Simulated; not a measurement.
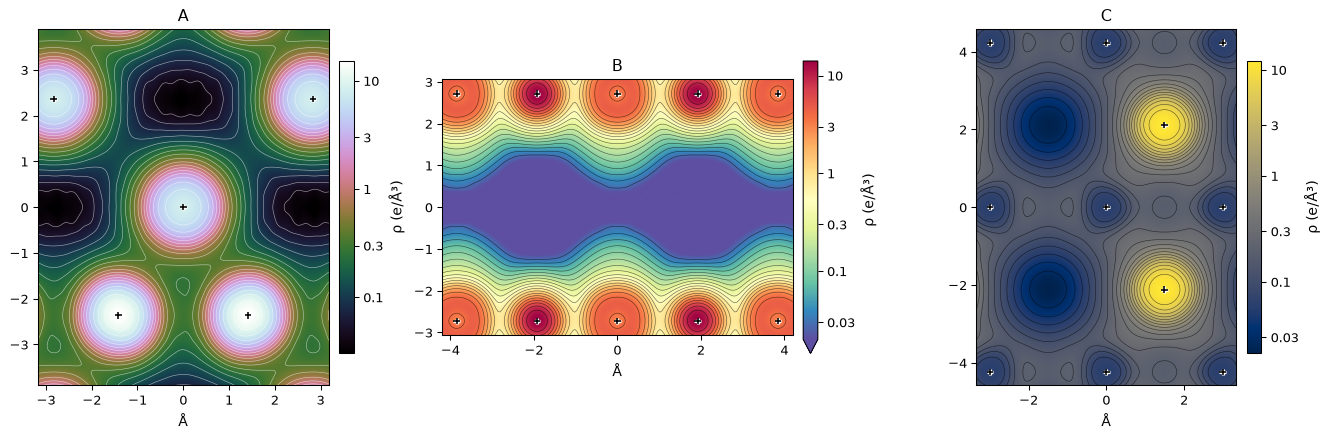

The valence pseudo-density of 3 systems, each on a plane through atoms (crosses mark nuclei in the plane).

Method: DFT, LDA, PAW with the program's default frozen-core files, scalar-relativistic.

System 1: Al$_{2}$Pt, the (110) plane of the conventional cell. Space group Fm-3m; computed pressure about −9 GPa in this cell.

```
Al Pt
1.0
     5.98777    0.00000    0.00000
     0.00000    5.98777    0.00000
     0.00000    0.00000    5.98777
Al Pt
8 4
Direct
  0.25000 0.25000 0.25000
  0.75000 0.75000 0.25000
  0.75000 0.25000 0.75000
  0.25000 0.75000 0.75000
  0.75000 0.25000 0.25000
  0.25000 0.75000 0.25000
  0.25000 0.25000 0.75000
  0.75000 0.75000 0.75000
  0.00000 0.00000 0.00000
  0.50000 0.50000 0.00000
  0.50000 0.00000 0.50000
  0.00000 0.50000 0.50000
```

System 2: BiRh, the (110) plane of the conventional cell. Space group P6₃/mmc; computed pressure about −3 GPa in this cell; computed without spin polarisation.

System 3: TaF$_{3}$, the (110) plane of the conventional cell. Space group Pm-3m; computed pressure about 24 GPa in this cell.

Question: Which map belongs to which system?

Answer: Panel A is system 2, BiRh: the plane holds Bi and Rh. Bi–Rh (2.76 Å): ρ is about 0.37 e/Å³ halfway. Panel B is system 3, TaF$_{3}$: the plane holds Ta and F. Ta–F (1.92 Å): ρ is about 0.87 e/Å³ halfway. Panel C is system 1, Al$_{2}$Pt: the plane holds Al and Pt. Al–Pt (2.59 Å): ρ at the midpoint is about 0.42 e/Å³.

Cost: 3 timed runs behind this (inputs of 3 to 4 atoms) took 3.6 to 43 s of wall time each, on one thread of Arm Neoverse V1 or Arm Neoverse V2. Launch command: `dft run input.yaml --threads 1 --pin off --max-ram 4096MiB --backend cpu --events-out ev --progress --plain --runs-dir out`. The hosts were shared, and the program was a development build.
